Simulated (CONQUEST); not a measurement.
## CuTe: 7 runs along one coordinate

System: CuTe (Pmmn, 4 atoms in the cell).
Method: Kohn-Sham DFT of a periodic cell, PBEsol, PseudoDojo NC PBEsol, no spin polarisation (CONQUEST 1.3).

The 7 runs differ only in the geometry, by an even scaling of the cell at fixed fractional positions. The structure derives from an entry of the Crystallography Open Database.

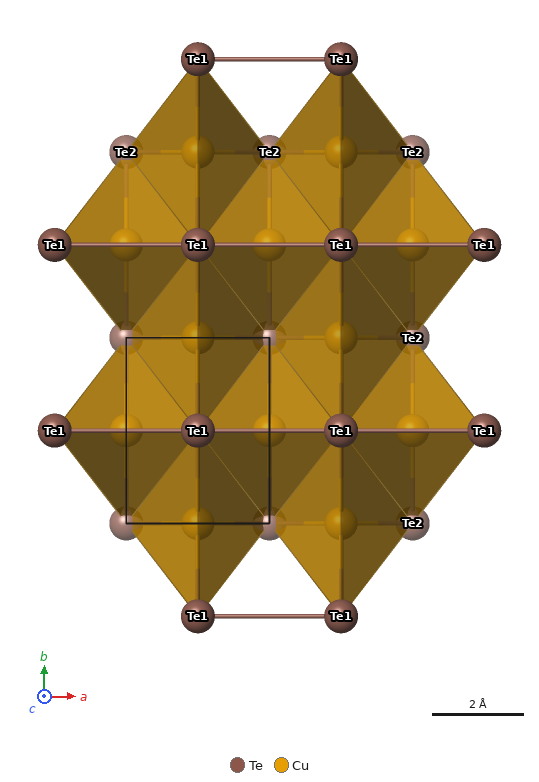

Figure 1. The structure of run 4 (polyhedral view of the cell of the calculation, repeated 2 × 2 × 1, along the c axis; polyhedra are completed across the faces of the cell; atoms are numbered from 1 in the order of the input). An atom can appear more than once, as a periodic image.

## Input of run 4
```
IO.Title CuTe
IO.Coordinates coords.dat
IO.FractionalAtomicCoords T
IO.Iprint 2
IO.Iprint_init 1
General.NumberOfSpecies 2
General.PseudopotentialType hamann
AtomMove.TypeOfRun static
AtomMove.FullStress T
Grid.PointsAlongX 36
Grid.PointsAlongY 48
Grid.PointsAlongZ 80
DM.SolutionMethod diagon
Diag.MPMesh T
Diag.GammaCentred T
Diag.MPMeshX 8
Diag.MPMeshY 7
Diag.MPMeshZ 4
Diag.kT 0.00183747
minE.SCTolerance 1e-6
SC.MaxIters 100
IO.AtomChargeOutput T
%block ChemicalSpeciesLabel
1 127.600 Te
2 63.550 Cu
%endblock
```

Command:
```bash
OMP_NUM_THREADS=1 Conquest
```

Lattice vectors (Å) and fractional positions of run 4:
```
   3.155000    0.000000    0.000000
   0.000000    4.092000    0.000000
   0.000000    0.000000    6.956000
Te  0.500000  0.500000  0.778700
Te  0.000000  0.000000  0.221300
Cu  0.500000  0.000000  0.547300
Cu  0.000000  0.500000  0.452700
```

Run 5 has the same physical settings and fractional positions; its lattice vectors (Å) are:
```
   3.175895    0.000000    0.000000
   0.000000    4.119100    0.000000
   0.000000    0.000000    7.002068
```

## Results, with one run withheld

```csv
run,volume per atom (Å³),"free energy per atom, from the lowest run given (meV)",pressure (GPa)
1,21.104,12.51,4.18
2,21.553,3.52,2.27
3,22.002,0.00,0.33
4,22.451,0.96,−1.02
5,22.900,?,?
6,23.349,13.73,−3.57
7,23.798,25.32,−4.58
```

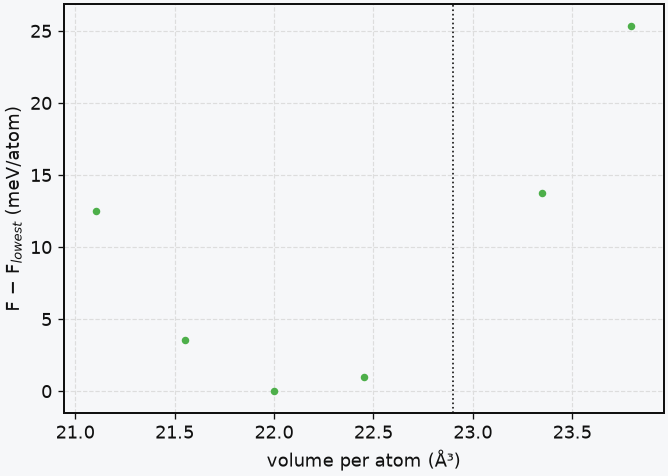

Figure 2. Free energy per atom of the runs given; the dotted line marks run 5.

What should run 5 give?

A cubic polynomial in V^(−2/3) (the Birch–Murnaghan form), fitted to the 6 runs given, misses them by at most 0.16 meV per atom. With x = V^(−2/3) − 0.12606 Å⁻², it reads F = 0.22745 − 1138.1 x + 7.2738e+05 x² + 3.6427e+06 x³ (meV per atom). At run 5 it gives 5.60 meV per atom, and the run itself gives 5.52. The slope of the fit gives a pressure −dF/dV of −2.36 GPa there, and the run prints −2.27 GPa. The two needn't agree exactly: the fit is approximate, and the printed stress carries an error of its own. The fit has its minimum at 22.137 Å³ per atom, where V d²F/dV² gives 76.2 GPa. Cell shape and fractional positions are held, so this is the stiffness under even scaling; the relaxed bulk modulus wasn't computed and can be far lower in a crystal of layers, chains or molecules like this one.

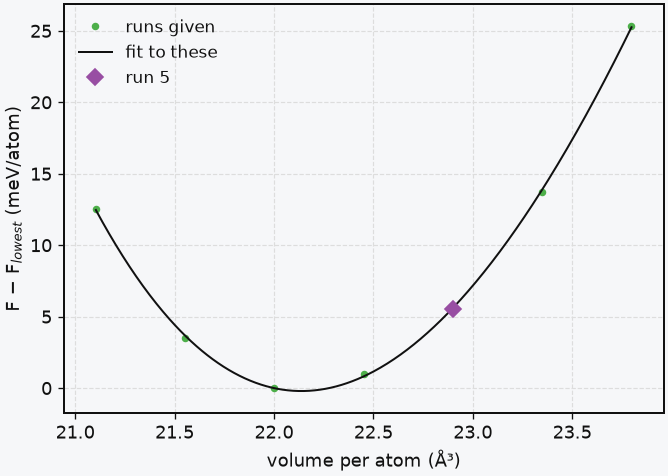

Figure 3. The fit and the withheld run.

## Some lines of the output (run 5)
```
[...]
          DFT Total Energy                 :      -588.188755536919189 Ha
          Free Energy (E-TS)               :      -588.235149335867163 Ha
          DFT Total Energy                 :      -588.218714922933600 Ha
          Free Energy (E-TS)               :      -588.232281638346763 Ha
          DFT Total Energy                 :      -588.230087454165641 Ha
          Free Energy (E-TS)               :      -588.231915026140541 Ha
          DFT Total Energy                 :      -588.231453554724567 Ha
          Free Energy (E-TS)               :      -588.231906259242351 Ha
          DFT Total Energy                 :      -588.231473972383242 Ha
          Free Energy (E-TS)               :      -588.231904681145579 Ha
          DFT Total Energy                 :      -588.231481290278907 Ha
      | Free Energy as E-TS      =      -588.231904681145579 Ha
      |* DFT total energy        =      -588.231481290278907 Ha
    force: Average pressure:     -2.26509839 GPa
```

Notes: With a small basis of atomic orbitals these values can differ much from converged plane-wave results.

Timing: 7 timed runs behind this (PBEsol equation of state) took 2.2 to 3.1 min of wall time each (median 2.4 min), on one thread of Intel Xeon Platinum 8259CL (Skylake/Cascade Lake). The hosts were shared with other jobs.
